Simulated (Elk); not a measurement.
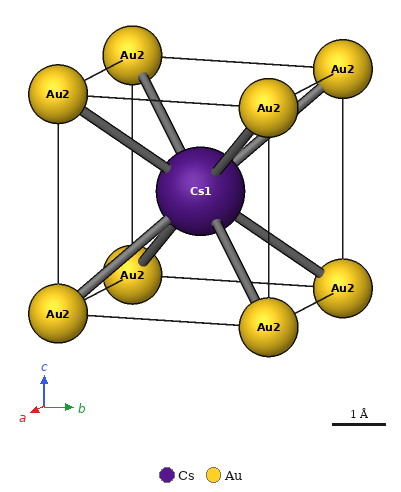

The structure (ball-and-stick view of the cell of the calculation, seen slightly off an axis; atoms are numbered from 1 in the order of the input). Near neighbours in the crystal (not all of them lie inside the picture): Cs has 8 Au at 3.69 Å; Au has 8 Cs at 3.69 Å.

**CsAu: single-point calculation**

System: CsAu (2 atoms in the cell).
Method: DFT, PBEsol, all-electron APW+lo, Dirac cores, scalar-relativistic bands; ground state, no spin polarisation (Elk 11.2.3 (patched build)).

The structure derives from an entry of the Crystallography Open Database.

## Input (elk.in)
```
tasks
  0

xctype
  22

rgkmax
  7.5

gmaxvr
  14.0

lmaxapw
  9

lmaxo
  7

lmaxi
  2

nrmtscf
  1.5

lradstp
  4

nempty
  5

epspot
  1e-06

epsengy
  0.0001

maxscl
  150

swidth
  0.001

sppath
  './'

avec
  8.04645383866 0.00000000000 0.00000000000
  0.00000000000 8.04645383866 0.00000000000
  0.00000000000 0.00000000000 8.04645383866

atoms
  2
  'Cs.in'
  1
  0.500000000000 0.500000000000 0.500000000000   0.000 0.000 0.000
  'Au.in'
  1
  0.000000000000 0.000000000000 0.000000000000   0.000 0.000 0.000

ngridk
  6 6 6
```

Command:
```bash
OMP_NUM_THREADS=1 elk
```

## Standard output
```
┌─────────────────────────────────┐
│ Elk code version 11.2.3 started │
└─────────────────────────────────┘

Info(readinput): the functional depends on the density's gradient
 twice the muffin-tin radial points are taken where nrmtscf is not given

┌──────────────────┐
│ Current task : 0 │
└──────────────────┘

Info(findsymcrys): atomic basis shift (lattice) :
  0.5000000000      0.5000000000      0.5000000000
See GEOMETRY.OUT for new atomic positions

┌──────────────────┐
│ Elk code stopped │
└──────────────────┘
```

## INFO.OUT (set-up, first and last loops)
```
┌─────────────────────────┐
│ Elk code version 11.2.3 │
└─────────────────────────┘

All units are atomic (Hartree, Bohr, etc.)

┌─────────────────────────────────────────────────┐
│ Ground-state run starting from atomic densities │
└─────────────────────────────────────────────────┘

Lattice vectors :
   8.046453839       0.000000000       0.000000000
   0.000000000       8.046453839       0.000000000
   0.000000000       0.000000000       8.046453839

Reciprocal lattice vectors :
  0.7808638977       0.000000000       0.000000000
   0.000000000      0.7808638977       0.000000000
   0.000000000       0.000000000      0.7808638977

Unit cell volume      :    520.9710283
Brillouin zone volume :   0.4761305331

Muffin-tin inner radius fraction :   0.1000000000E-01

Nuclei treated as point charges

Species : 1 (Cs)
 parameters loaded from : Cs.in
 name : caesium
 nuclear charge    :   -55.00000000
 electronic charge :    55.00000000
 atomic mass :    242271.8146
 muffin-tin radius :    2.800000000
 number of radial points in muffin-tin :   1049
 inner part over the whole radius :   0.9908559772E-02
 number on inner part of muffin-tin    :    757
 approximate nuclear radius :   0.9115647269E-04
 number of mesh points to nuclear radius :    395
 atomic positions (lattice), magnetic fields (Cartesian) :
  1 :   0.00000000  0.00000000  0.00000000    0.00000000  0.00000000  0.00000000

Species : 2 (Au)
 parameters loaded from : Au.in
 name : gold
 nuclear charge    :   -79.00000000
 electronic charge :    79.00000000
 atomic mass :    359048.0562
 muffin-tin radius :    2.800000000
 number of radial points in muffin-tin :   1049
 inner part over the whole radius :   0.9421103232E-02
 number on inner part of muffin-tin    :    757
 approximate nuclear radius :   0.1033733540E-03
 number of mesh points to nuclear radius :    410
 atomic positions (lattice), magnetic fields (Cartesian) :
  1 :   0.50000000  0.50000000  0.50000000    0.00000000  0.00000000  0.00000000

Total number of atoms per unit cell :    2
Total muffin-tin volume :    183.9046452
 ratio of muffin-tin to unit cell volume :   0.3530035936

Spin treatment :
 spin-unpolarised

Number of Bravais lattice symmetries :   48
Number of crystal symmetries         :   48
Crystal has inversion symmetry
Real symmetric eigensolver will be used

k-point grid :      6     6     6
k-point offset :    0.000000000       0.000000000       0.000000000
k-point set is reduced with full crystal symmetry group
Total number of k-points :       20

Muffin-tin radius times maximum |G+k| :    7.500000000
 using average radius
Maximum |G+k| for APW functions       :    2.678571429
Maximum (1/2)|G+k|²                   :    3.587372449
Maximum |G| for potential and density :    14.00000000
Constant for pseudocharge density :   10
 order of it for each species :   17  17
 order of it for pair densities of each species (exact exchange by exxq0 0: 18) :   11  11
Radial integration step length :    4

G-vector grid sizes :     36    36    36
Number of G-vectors :    24111

Maximum angular momentum used for
 APW functions            :    9
 outer part of muffin-tin :    7
 inner part of muffin-tin :    2

Total nuclear charge    :   -134.0000000
Total core charge       :    84.00000000
Total valence charge    :    50.00000000
Total excess charge     :    0.000000000
Total electronic charge :    134.0000000

Effective Wigner radius, rₛ :   0.9754538374

Number of empty states         :     10
Total number of valence states :     36
Total number of core states    :     84

Third-order local-orbitals added for an l without core states : T
Total number of local-orbitals :     70

Exchange-correlation functional :     22     0     0
 PBEsol, Phys. Rev. Lett. 100, 136406 (2008)
 gradient requirement :    1
 generalised gradient approximation (GGA)

Smearing type :    3
 Fermi-Dirac
Smearing width :   0.1000000000E-02
Effective electronic temperature (K) :    315.7750248

Mixing type :    3
 Broyden mixing, J. Phys. A: Math. Gen. 17, L317 (1984)

Kohn-Sham potential initialised from atomic data

┌──────────────────────────────┐
│ Self-consistent loop started │
└──────────────────────────────┘

┌─────────────────┐
│ Loop number : 1 │
└─────────────────┘

Energies :
 Fermi                       :     0.15109910709927E-01
 sum of occupied eigenvalues :     -16512.640190103
 electron kinetic            :      30164.786213303
 core electron kinetic       :      29047.022555392
 Coulomb                     :     -56445.479441737
 Coulomb potential           :     -45956.067351378
 nuclear-nuclear             :     -2066.7006044669
 electron-nuclear            :     -62833.386767680
 Hartree                     :      8454.6079304094
 Madelung                    :     -33467.445766048
 xc potential                :     -721.35905202707
 exchange                    :     -540.68197066276
 correlation                 :     -8.7741928069186
 electron entropic           :    -0.81704896948878E-10
 total energy                :     -26830.149391904

Charges :
 core                        :    84.00000000
 valence                     :    50.00000000
 interstitial                :    3.055435155
 muffin-tins (core leakage)
  species : 1 (Cs)
   atom 1                    :    52.94054802     (  0.1185838618E-04)
  species : 2 (Au)
   atom 1                    :    78.00401682     (  0.1028685908E-03)
 total in muffin-tins        :    130.9445648
 total calculated charge     :    133.9998131
 total charge                :    134.0000000
 error                       :   0.1868859480E-03

[... loops left out ...]

┌──────────────────┐
│ Loop number : 16 │
└──────────────────┘

Energies :
 Fermi                       :     0.12918367492719
 sum of occupied eigenvalues :     -16503.250120499
 electron kinetic            :      30171.086039629
 core electron kinetic       :      29048.227107841
 Coulomb                     :     -56451.154647659
 Coulomb potential           :     -45950.520413375
 nuclear-nuclear             :     -2066.7006044669
 electron-nuclear            :     -62850.189807326
 Hartree                     :      8465.7357641345
 Madelung                    :     -33475.894440971
 xc potential                :     -723.81574675278
 exchange                    :     -540.97683642061
 correlation                 :     -8.7784082418924
 electron entropic           :    -0.20186349675542E-10
 total energy                :     -26829.823852692

Charges :
 core                        :    84.00000000
 valence                     :    50.00000000
 interstitial                :    2.893434713
 muffin-tins (core leakage)
  species : 1 (Cs)
   atom 1                    :    53.01615942     (  0.1158534748E-04)
  species : 2 (Au)
   atom 1                    :    78.09040586     (  0.9692365284E-04)
 total in muffin-tins        :    131.1065653
 total calculated charge     :    133.9998147
 total charge                :    134.0000000
 error                       :   0.1852620306E-03

┌──────────────────────────────┐
│ Self-consistent loop stopped │
└──────────────────────────────┘

Wrote STATE.OUT
```

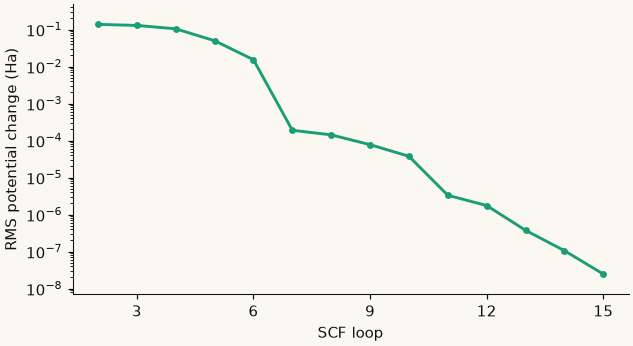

Convergence of the self-consistent field: RMS potential change against the SCF loop. The residual falls at every step.

## Results in brief

- outcome: converged
- space group (tolerance 0.01 Å): Pm-3m (221)
- total energy: −26829.823853 hartree
- Fermi energy: 0.129184 hartree
- gap on the k-point mesh: 0.93 eV
- hardware: 1 thread of Arm Neoverse V1, 112 GiB of memory available, shared host
- wall time: 16 s
- peak memory: 0.08 GiB

## Notes

Spin–orbit coupling is left out, which matters for Au.
